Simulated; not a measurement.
Sn4S9 (cell with a defect)

```
Sn S
1.0
    -5.55469   -3.20700   -6.82768
     0.00000    6.41400   -6.82768
     5.55469   -3.20700   -6.82768
Sn S
8 18
Direct
  0.66635 0.32967 0.99979
  0.33316 0.00010 0.66727
  0.66839 0.67036 0.66646
  0.33418 0.32977 0.33212
  0.00150 0.99993 0.99883
  0.33454 0.66570 0.00030
  0.00017 0.33441 0.66592
  0.00062 0.67038 0.33416
  0.48058 0.15405 0.14678
  0.48411 0.48488 0.81462
  0.14712 0.15023 0.48411
  0.49233 0.82791 0.48297
  0.14877 0.48507 0.14985
  0.81814 0.15029 0.81290
  0.15062 0.81630 0.81635
  0.81711 0.48558 0.48302
  0.81721 0.82765 0.15812
  0.18742 0.84976 0.18241
  0.18404 0.18385 0.84988
  0.85371 0.84650 0.51957
  0.18609 0.51511 0.51634
  0.84208 0.17146 0.18362
  0.51662 0.84966 0.85341
  0.85061 0.51499 0.85192
  0.51756 0.17203 0.50832
  0.51765 0.51435 0.18339
```

Spin-polarised.

All numbers below come from DFT PBE, scalar-relativistic, plane waves, PAW.

Question: What can the converged valence pseudo-density, electron localisation function and spin density tell about the bonding?

Answer: Sn–S (2.56 Å): ρ is about 0.46 e/Å³ halfway; the ELF peaks at about 0.90 in the valence shell of S, 0.8 Å from its nucleus, and is about 0.55 at the midpoint.
Sn–S (2.61 Å): the density is about 0.42 e/Å³ at the midpoint; the ELF peaks at about 0.85 in the valence shell of S, 0.8 Å from its nucleus, and is about 0.55 at the midpoint.
The largest spin moments sit on S: +0.4 μB (×6) in one cell of 26 atoms: parallel main moments (a ferromagnetic arrangement) in this solution. The cell of the calculation (26 atoms) carries 4.0 μB of net spin moment.

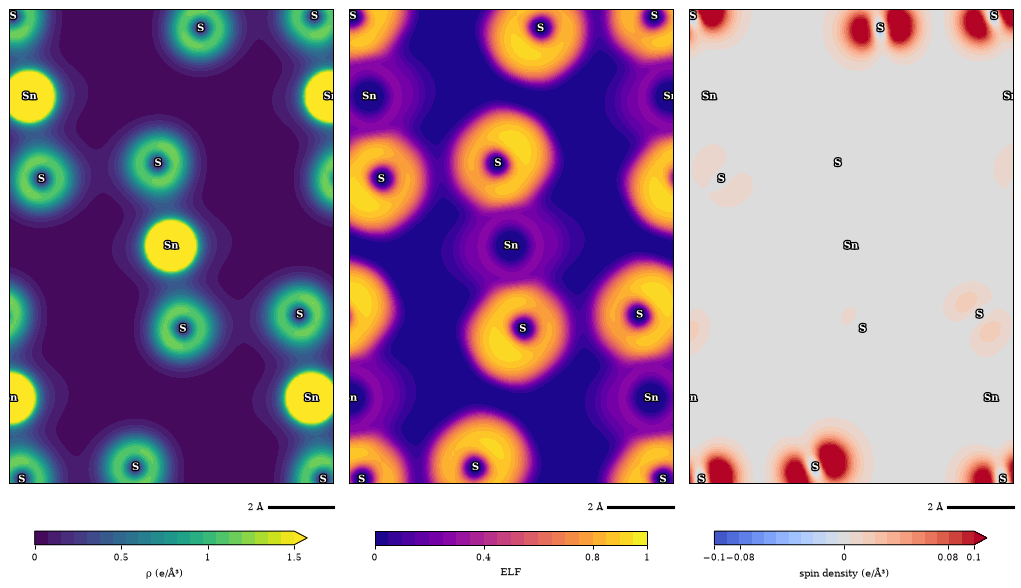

Computed valence pseudo-density, electron localisation function and spin density on the (011̄) plane of the calculation cell, in this order. 

The density is the valence pseudo-density of a PAW calculation; it isn't the true density close to the nuclei.

Time and hardware: a run of the PBE relaxation behind this (26 atoms in its input) took 41 s of wall time on 4 threads of Intel Xeon 6975P-C (Granite Rapids), with a peak memory of 2.3 GiB. Launch command: `dft run input.yaml --threads 4 --pin off --max-ram 10240MiB --backend cpu --events-out ev --progress --plain --runs-dir out`. The host was shared, so the time is rough. The program was a development build.
